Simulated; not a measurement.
## Electronic structure of K3AsSe4 in real space

Input file:

```
crystal:
  lattice:
    - [9.48981742, 0.0, 0.0]
    - [0.0, 10.98814487, 0.0]
    - [0.0, 0.0, 9.90913182]
  atoms:
    - { symbol: K, position: [0.64024215, 0.25, 0.41911331] }
    - { symbol: K, position: [0.14024215, 0.25, 0.08088669] }
    - { symbol: K, position: [0.35975785, 0.75, 0.58088669] }
    - { symbol: K, position: [0.85975785, 0.75, 0.91911331] }
    - { symbol: K, position: [0.56819464, 0.9547664, 0.19475004] }
    - { symbol: K, position: [0.06819464, 0.5452336, 0.30524996] }
    - { symbol: K, position: [0.43180536, 0.4547664, 0.80524996] }
    - { symbol: K, position: [0.93180536, 0.0452336, 0.69475004] }
    - { symbol: K, position: [0.43180536, 0.0452336, 0.80524996] }
    - { symbol: K, position: [0.93180536, 0.4547664, 0.69475004] }
    - { symbol: K, position: [0.56819464, 0.5452336, 0.19475004] }
    - { symbol: K, position: [0.06819464, 0.9547664, 0.30524996] }
    - { symbol: As, position: [0.72236986, 0.25, 0.97616105] }
    - { symbol: As, position: [0.22236986, 0.25, 0.52383895] }
    - { symbol: As, position: [0.27763014, 0.75, 0.02383895] }
    - { symbol: As, position: [0.77763014, 0.75, 0.47616105] }
    - { symbol: Se, position: [0.84980647, 0.42459948, 0.02880348] }
    - { symbol: Se, position: [0.34980647, 0.07540052, 0.47119652] }
    - { symbol: Se, position: [0.15019353, 0.92459948, 0.97119652] }
    - { symbol: Se, position: [0.65019353, 0.57540052, 0.52880348] }
    - { symbol: Se, position: [0.15019353, 0.57540052, 0.97119652] }
    - { symbol: Se, position: [0.65019353, 0.92459948, 0.52880348] }
    - { symbol: Se, position: [0.84980647, 0.07540052, 0.02880348] }
    - { symbol: Se, position: [0.34980647, 0.42459948, 0.47119652] }
    - { symbol: Se, position: [0.67581766, 0.25, 0.74634252] }
    - { symbol: Se, position: [0.17581766, 0.25, 0.75365748] }
    - { symbol: Se, position: [0.32418234, 0.75, 0.25365748] }
    - { symbol: Se, position: [0.82418234, 0.75, 0.24634252] }
    - { symbol: Se, position: [0.50853648, 0.25, 0.09433126] }
    - { symbol: Se, position: [0.00853648, 0.25, 0.40566874] }
    - { symbol: Se, position: [0.49146352, 0.75, 0.90566874] }
    - { symbol: Se, position: [0.99146352, 0.75, 0.59433126] }
kpoints:
  mp_grid: { grid: [3, 3, 3] }
scf:
  occupations: { method: fermi_dirac, width: 0.02 }
hamiltonian:
  xc: pbe
  pseudopotentials: { kind: paw }
output:
  forces: true
  stress: true
  populations: true
  efg:
    quadrupole_moments_barn: { K: 0.0603, As: 0.311 }
    contact_densities: true
  write_density: true
  write_potential: true
  elf: true
  volumetric_format: npy
```

Command:

```sh
dft run input.yaml --threads 1 --pin off --max-ram 3072MiB --backend cpu --events-out ev --progress --plain --runs-dir out
```

Below, planes, directions and counts refer to the conventional cell (a = 9.49 Å, b = 10.99 Å, c = 9.91 Å, α = 90.00°, β = 90.00°, γ = 90.00°).

Space group Pnma; a structure from a database of computed crystals, not necessarily the ambient phase; not relaxed (largest force 0.4 eV/Å).

Theory: DFT, PBE, plane-wave PAW, default files, scalar-relativistic.

The density is the valence pseudo-density of a PAW calculation; it isn't the true density close to the nuclei.

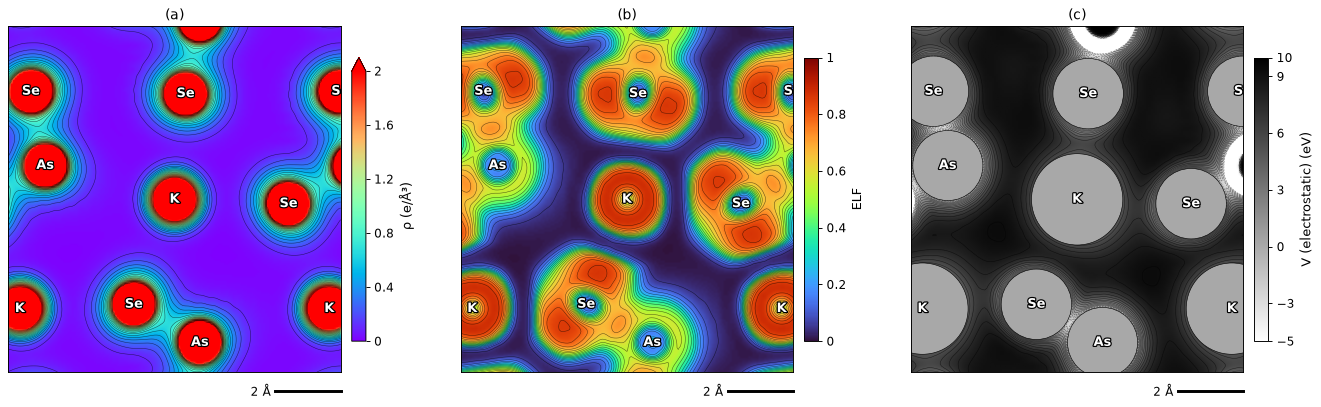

Figure 1. (a) valence pseudo-density; (b) electron localisation function; (c) electrostatic potential energy of an electron on the (010) plane of the conventional cell. Grey discs cover the atomic cores in the potential map.

Question: Describe what can be read from this map.

Answer:
- Atoms in the plane: K, As and Se.
- As–Se (2.34 Å): ρ is about 0.67 e/Å³ halfway; the ELF peaks at about 0.70 between the atoms.
- K–Se (3.26 Å): the density is about 0.07 e/Å³ at the midpoint; the ELF is about 0.05 at the midpoint: an ionic contact with no shared pair.
- K–Se (3.45 Å): the density is about 0.08 e/Å³ at the midpoint, with its minimum of 0.07 e/Å³ about 1.6 Å from K; the ELF is about 0.20 at the midpoint and 0.05 at its lowest between the atoms; a closed-shell, largely ionic contact.
- K–Se (3.50 Å): ρ is about 0.06 e/Å³ halfway; the ELF is about 0.10 at the midpoint (a closed-shell, largely ionic contact).
- Between the atoms the lowest density in this plane is 0.006 e/Å³.
- The features right at K lie inside the PAW spheres, where the map follows smoothed inner orbitals and isn't to be read closely.
- Outside the cores the potential energy rises away from the atoms and is highest about 2.5 Å from the nearest atoms; its zero is arbitrary.

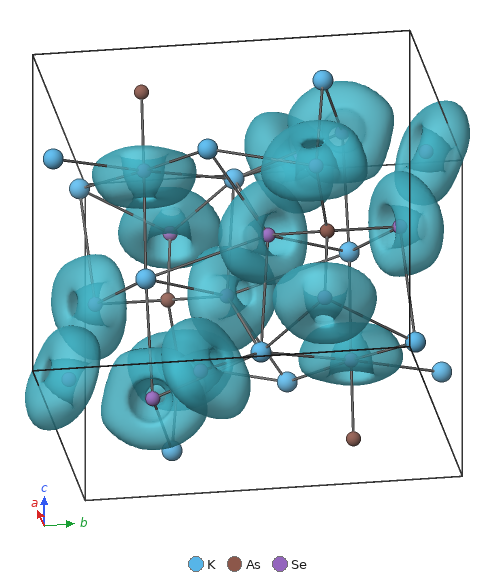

Figure 2. Isosurface of the electron localisation function at 0.75 (cyan), seen at an oblique angle. Only the valence region is drawn (cores and ρ < 0.01 e/Å³ removed). Sticks mark near contacts.

Question: Identify the bonds, lone pairs and shells in this picture.

Answer: The surface consists of 16 regions wrapped around Se (the valence shell of each), counted in one cell of 32 atoms. Regions shared between cells count once.


As–Se (2.32 Å): the ELF peaks at about 0.75 between the atoms.

Question: Does the calculation make it a metal, or give it a gap?

Answer: It is gapped, with a Kohn–Sham gap of 1.3 eV on the k-point mesh (the band edges may lie off the mesh, which would make the gap smaller).

Run time: the run behind this (32 atoms in its input) took 4.4 min on one thread of Arm Neoverse V2. The host was shared, and the program was a development build.
